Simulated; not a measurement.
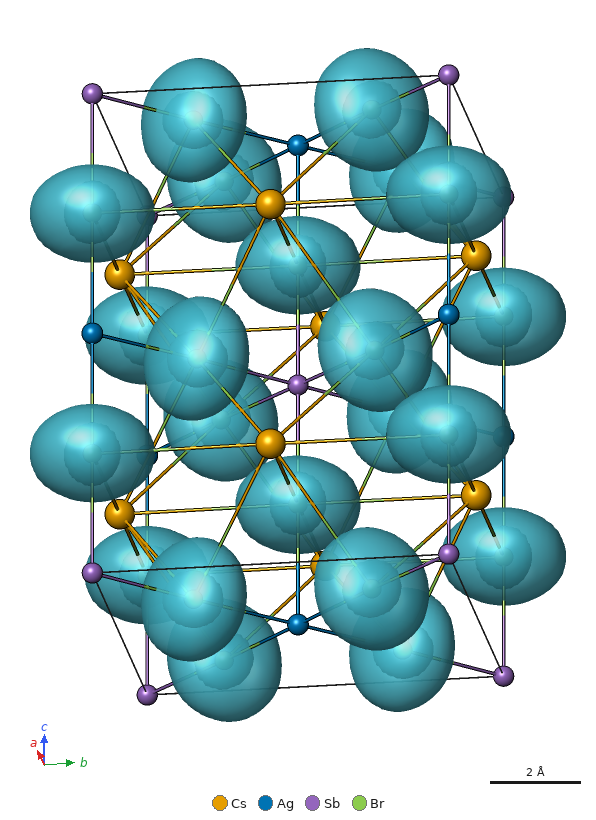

Figure. Cs$_{2}$AgSbBr$_{6}$. Isosurface of the electron localisation function at 0.75 (cyan), seen at an oblique angle. Only the valence region is drawn (cores and ρ < 0.01 e/Å³ removed). Sticks mark near contacts.

Space group I4/m; a cell that goes back to a database of computed crystals (as listed there, or changed since), not necessarily the ambient phase.

The calculation used an electronic-structure code, DFT PBE, scalar-relativistic, plane waves, PAW.

Describe the localisation domains.

At this value the surface marks out twelve regions wrapped around Br (the valence shell of each), counted in one cell of 20 atoms. Any copies at cell faces, edges or corners count once. Profiles from the grid: Sb–Br (2.83 Å): the ELF is about 0.45 at the midpoint. Ag–Br (2.86 Å): the ELF is about 0.20 at the midpoint.

Does the calculation give a band gap?

It is gapped, with a Kohn–Sham gap of 0.89 eV at the computed k-points, an upper bound to the gap of this method.

The PBE single point behind this (10 atoms in its input) took 15 s of wall time on 2 threads of Arm Neoverse V1, with a peak memory of 0.78 GiB. The host was shared, and the program was a development build.
